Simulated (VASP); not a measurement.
The cell below is ErAs (Fm-3m). The cell is taken from an entry of the Crystallography Open Database, as set up for an electronic-structure calculation.

```
CELL_PARAMETERS angstrom
5.73200 0.00000 0.00000
0.00000 5.73200 0.00000
0.00000 0.00000 5.73200
ATOMIC_POSITIONS crystal
Er 0.00000 0.00000 0.00000
As 0.50000 0.00000 0.00000
Er 0.00000 0.50000 0.50000
As 0.50000 0.50000 0.50000
Er 0.50000 0.00000 0.50000
As 0.00000 0.00000 0.50000
Er 0.50000 0.50000 0.00000
As 0.00000 0.50000 0.00000
```

Hard-sphere model; covalent radii (Cordero): Er 1.89 Å, As 1.19 Å.

> Find the largest hole by geometry, and further ones that a grid search gives (radius above 0.15 Å; smaller ones may be missed, and maxima closer than 0.25 Å are merged).

| hole | site | x, y, z | radius (Å) | nearest atoms | shape |
| --- | --- | --- | --- | --- | --- |
| V1 | 8c | 0.250, 0.250, 0.250 | 0.59 | 4 Er | tetrahedral |

Nearest atoms are those whose sphere lies within 0.15 Å of the hole's sphere; in brackets, those within 0.5 Å. The largest sphere that fits anywhere has a diameter of 1.18 Å; the largest that can travel through the crystal, about 0.5 Å.

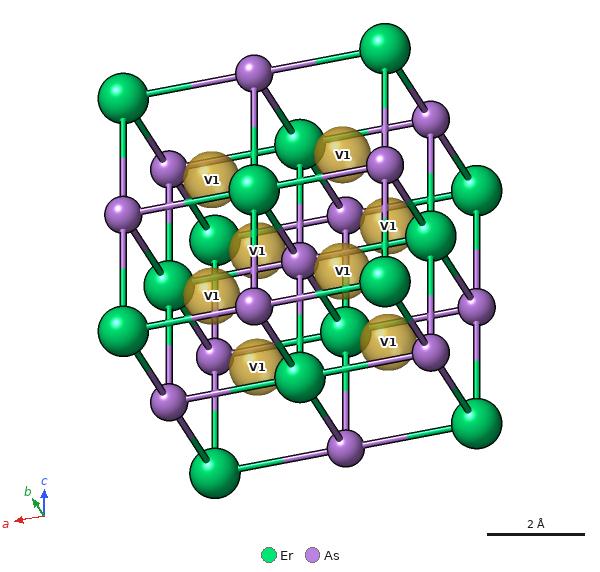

Translucent spheres (V1) fill the 1 hole listed first by a grid search for holes with a radius above 0.15 Å (the largest is sure; smaller ones may be missed, and maxima closer than 0.25 Å are merged) at their true size; atoms are drawn smaller than their model radii. View from a free direction.

The PBE single point behind this (2 atoms in its input) took 2.4 min (wall time) on one MPI rank of Intel Xeon Platinum 8559C (Emerald Rapids). The command was `mpirun -np 1 vasp_std > vasp.out`. The host was shared, so the time is rough.
